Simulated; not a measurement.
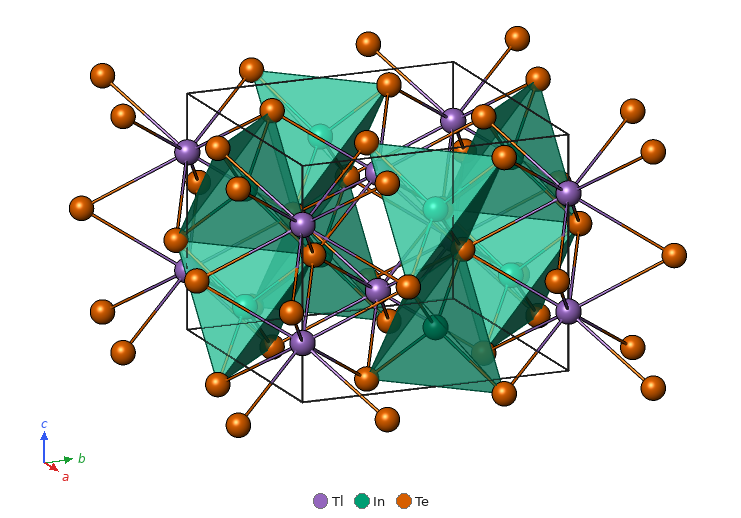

Polyhedral model, viewed slightly off an axis. Atoms at the boundary of the conventional unit cell (the box) are drawn once for each face, edge or corner they touch. Some atoms of the next cells are drawn as well.

TlInTe2, space group I4/mcm (No. 140), a = 8.523 Å, b = 8.523 Å, c = 7.222 Å, α = 90.00°, β = 90.00°, γ = 90.00°. Provenance: a structure as deposited in the Crystallography Open Database. Earlier steps of the study, as a rule a relaxation of our own, may have changed the cell and positions, so they can lie some per cent off the listed ones. It went into a calculation with the program.

This one geometry was computed with an electronic-structure code (DFT, plane waves, PAW) at five levels of theory: PBE0, PBE with spin-orbit coupling, r2SCAN, PBE and HSE06.

How does the band gap change with the level of theory?

PBE with spin-orbit coupling: a gap of 0.34 eV, indirect; PBE: a gap of 0.42 eV, indirect; r2SCAN: a gap of 0.73 eV, indirect; HSE06: a gap of 0.93 eV, indirect; PBE0: a gap of 1.51 eV, indirect.

Collect the results in a table.

| level | cutoff (eV) | k-mesh of the run's cell | gap (eV) | pressure (GPa) |
| --- | --- | --- | --- | --- |
| PBE0 | 420 | 4×4×4 | 1.51 | 0.5 |
| PBE with spin-orbit coupling | 420 | 6×6×6 | 0.34 | 1.7 |
| r2SCAN | 500 | 6×6×6 | 0.73 | 0.9 |
| PBE | 420 | 6×6×6 | 0.42 | 1.7 |
| HSE06 | 420 | 4×4×4 | 0.93 | 0.6 |

Gaps are taken on the k-mesh, the band path or extra points of each run.

Time and hardware: 5 timed runs behind this (inputs of 8 atoms) took 9.2 s to 2.2 min of wall time each (median 26 s), on 2 threads of AMD EPYC 7R13 (Zen 3), plus one NVIDIA H100 GPU for 3 of the runs. For example: PBE band structure, 21 s on 2 threads; PBE0 single point, 2.2 min on one NVIDIA H100 GPU, with 2 threads. Each time covers all that its run computed. The hosts were shared, so the times are rough. The program was a development build.
